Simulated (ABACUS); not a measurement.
**Ni3Pb2S2: 7 runs along one coordinate**

System: Ni3Pb2S2 (R-3m, 7 atoms in the cell).
Method: Kohn-Sham DFT of a periodic cell, PBE, PseudoDojo NC SR 0.4.1 PBE standard, spin-polarised (ABACUS 3.10.1).

The 7 runs differ only in the geometry, by an even scaling of the cell at fixed fractional positions. The structure derives from an entry of the Crystallography Open Database.

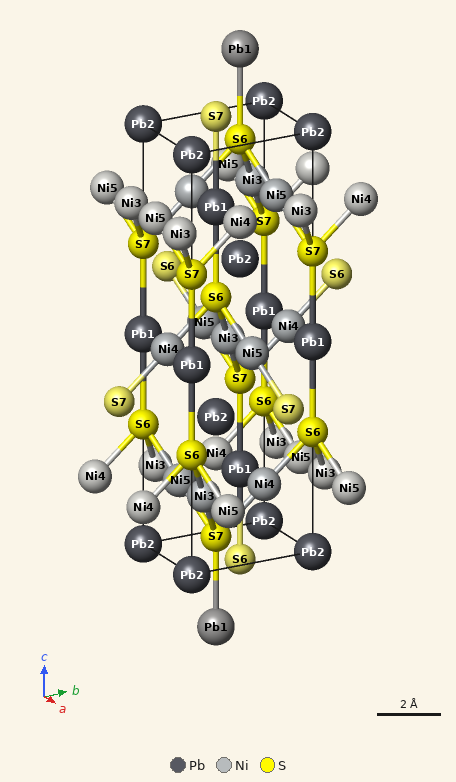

Figure 1. The structure of run 4 (ball-and-stick view of the cell 3 times as large as that of the calculation, set on its symmetry axes, seen slightly off an axis; neighbours outside the cell are drawn fainter; atoms are numbered from 1 in the order of the input).

### The input of run 4
```
INPUT_PARAMETERS
suffix              Ni3Pb2S2
calculation         scf
basis_type          pw
pseudo_dir          ./
symmetry            1
dft_functional      pbe
ecutwfc             98
pseudo_rcut         10
nspin               2
nbands              59
ks_solver           dav
smearing_method     fd
smearing_sigma      0.00367493
scf_thr             1e-08
scf_nmax            100
mixing_type         broyden
mixing_beta         0.4
cal_force           1
cal_stress          1
kpar                4
```

### File STRU of run 4
```
ATOMIC_SPECIES
Pb 207.2000 Pb.upf
Ni 58.6934 Ni.upf
S 32.0600 S.upf

LATTICE_CONSTANT
1.8897261246

LATTICE_VECTORS
2.7880000000 1.6096525505 4.5527849353
-2.7880000000 1.6096525505 4.5527849353
0.0000000000 -3.2193051010 4.5527849353

ATOMIC_POSITIONS
Direct

Pb
0.0
2
0.5000000000 0.5000000000 0.5000000000 1 1 1 mag 0
0.0000000000 0.0000000000 0.0000000000 1 1 1 mag 0

Ni
0.0
3
0.0000000000 0.5000000000 0.0000000000 1 1 1 mag 1
0.0000000000 0.0000000000 0.5000000000 1 1 1 mag 1
0.5000000000 0.0000000000 0.0000000000 1 1 1 mag 1

S
0.0
2
0.2850000000 0.2850000000 0.2850000000 1 1 1 mag 0
0.7150000000 0.7150000000 0.7150000000 1 1 1 mag 0
```

### File KPT of run 4
```
K_POINTS
0
Gamma
6 6 6 0 0 0
```

Command:
```bash
OMP_NUM_THREADS=1 mpirun -np 4 abacus > log
```

Lattice vectors (Å) and fractional positions of run 4:
```
   2.788000    1.609653    4.552785
  -2.788000    1.609653    4.552785
   0.000000   -3.219305    4.552785
Pb  0.500000  0.500000  0.500000
Pb  0.000000  0.000000  0.000000
Ni -0.000000  0.500000 -0.000000
Ni  0.000000  0.000000  0.500000
Ni  0.500000 -0.000000 -0.000000
S   0.285000  0.285000  0.285000
S   0.715000  0.715000  0.715000
```

Run 6 differs from it as follows:
```diff
-2.7880000000 1.6096525505 4.5527849353
--2.7880000000 1.6096525505 4.5527849353
-0.0000000000 -3.2193051010 4.5527849353
+2.8246884179 1.6308346184 4.6126968708
+-2.8246884179 1.6308346184 4.6126968708
+0.0000000000 -3.2616692368 4.6126968708
```

### Results, with one run withheld

| run | volume per atom (Å³) | free energy per atom, from the lowest run given (meV) | pressure (GPa) |
| --- | --- | --- | --- |
| 1 | 16.462 | 17.80 | 6.23 |
| 2 | 16.812 | 6.92 | 3.74 |
| 3 | 17.163 | 1.17 | 1.53 |
| 4 | 17.513 | 0.00 | −0.44 |
| 5 | 17.863 | 2.91 | −2.21 |
| 6 | 18.213 | ? | ? |
| 7 | 18.564 | 19.26 | −5.18 |

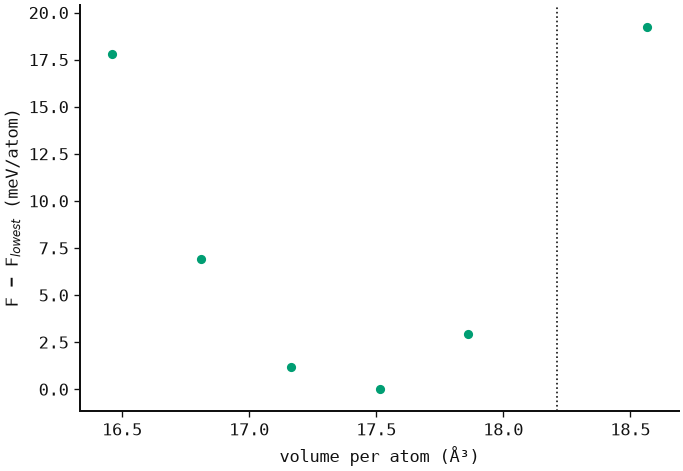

Figure 2. Free energy per atom of the runs given; the dotted line marks run 6.

What should run 6 give?

A cubic polynomial in V^(−2/3) (the Birch–Murnaghan form), fitted to the 6 runs given, misses them by under 0.01 meV per atom. With x = V^(−2/3) − 0.14908 Å⁻², it reads F = −0.047437 + 358.25 x + 5.2826e+05 x² + 1.2746e+06 x³ (meV per atom). At run 6 it gives 9.45 meV per atom, and the run itself gives 9.46. The slope of the fit gives a pressure −dF/dV of −3.76 GPa there, and the run prints −3.78 GPa. The fit has its minimum at 17.432 Å³ per atom, where V d²F/dV² gives 95.2 GPa. Cell shape and fractional positions are held, so this is the stiffness under even scaling; the relaxed bulk modulus wasn't computed.

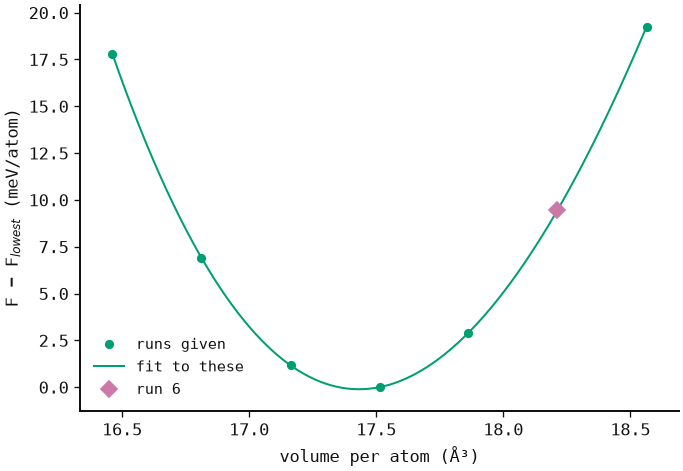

Figure 3. The fit and the withheld run.

### Some lines of the output (run 6)
```
[...]
 E_Fermi        0.9000194454         12.2453927688
 E_Fermi        0.8999958243         12.2450713867
 E_Fermi        0.9009464768         12.2580056771
 E_Fermi        0.9009226856         12.2576819816
 E_Fermi        0.9009017597         12.2573972695
 E_Fermi        0.9009193186         12.2576361707
 E_Fermi        0.9009238536         12.2576978725
 E_Fermi        0.9009149996         12.2575774081
 E_KS(sigma->0) -1332.5534599971     -18130.3199455759
 E_Fermi        0.9009139060         12.2575625289
 final etot is -18130.339649 eV
 EFERMI = 12.257562529 eV
 TOTAL-PRESSURE: -37.819578 KBAR
 !FINAL_ETOT_IS -18130.3396491930907359 eV
```

Notes: Spin–orbit coupling is left out, which matters for Pb.

Timing: 7 timed runs behind this (PBE equation of state; inputs of 7 atoms) took 3.1 to 4.4 min of wall time each (median 3.4 min), on 4 MPI ranks of AMD EPYC 9R45 (Zen 5). The hosts were shared with other jobs, which can slow a run.
